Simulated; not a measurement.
System: InGaP₂, space group R3m (No. 160).

Structure:
```yaml
crystal:
  lattice:
    - [1.99950, 1.15441, 6.56187]
    - [-1.99950, 1.15441, 6.56187]
    - [0.00000, -2.30882, 6.56187]
  atoms:
    - { symbol: In, position: [0.50071, 0.50071, 0.50071] }
    - { symbol: Ga, position: [0.00006, 0.00006, 0.00006] }
    - { symbol: P, position: [0.11936, 0.11936, 0.11936] }
    - { symbol: P, position: [0.62986, 0.62986, 0.62986] }
```

Method: deformation of a crystal at fixed volume, lengths along the axis scaled against those across it, fractional coordinates fixed, by plane-wave density functional theory with PAW datasets, free energies less that of the undisturbed cell; scalar-relativistic. Level: PBEsol, no spin polarisation.

```csv
setting,value
wave cutoff,420 eV
k mesh,12×12×12
occupations,Gaussian
smearing width,0.05 eV
k shift,"(0, 0, 0) (mesh steps)"
start,relaxed
path,axial
axis direction,"(0, 0, 1) (Cartesian unit vector)"
```

What does the calculation give for the energy change against relative axial ratio? The relative axial ratio takes the values 0.85, 0.92, 1.00, 1.10, 1.20.

The energy change is 226 meV/atom at relative axial ratio 0.85 and 205 meV/atom at 1.20; the lowest computed point is at relative axial ratio 1.00 (0 meV/atom).

```tsv
axial ratio relative to the start	energy change (meV/atom)
0.85	226
0.92	55
1.00	0
1.10	61
1.20	205
```

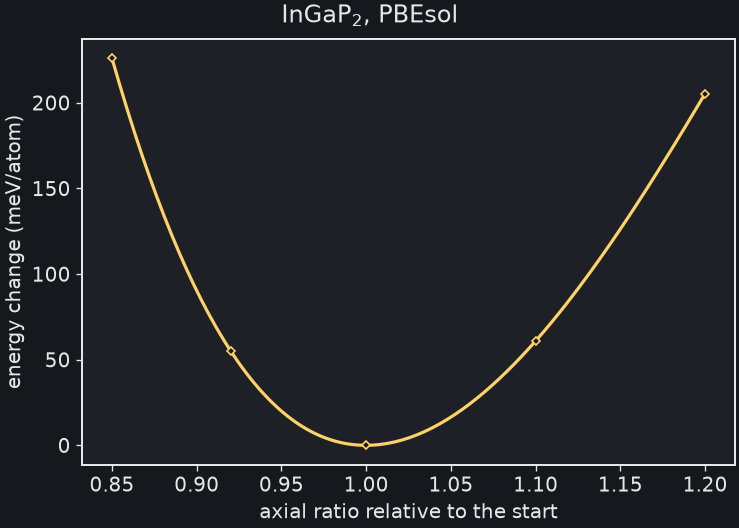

Limits of the calculation: gap closes along the scan on a mesh chosen for the insulator; the atomic fractions, and in a volume scan the shape, are frozen while scaling, which makes layered, chain and framework solids too stiff.

Timing: 5 of the runs behind this (PBEsol single point; inputs of 4 atoms) took 70 s to 1.7 min of wall time each (median 75 s), on one thread of Intel Xeon at 2.5 GHz (Skylake/Cascade Lake). Launch command: `dft run input.yaml --threads 1 --pin off --max-ram 2560MiB --backend cpu --events-out ev --progress --plain --runs-dir out`. The hosts were shared with other jobs. The program was a development build.
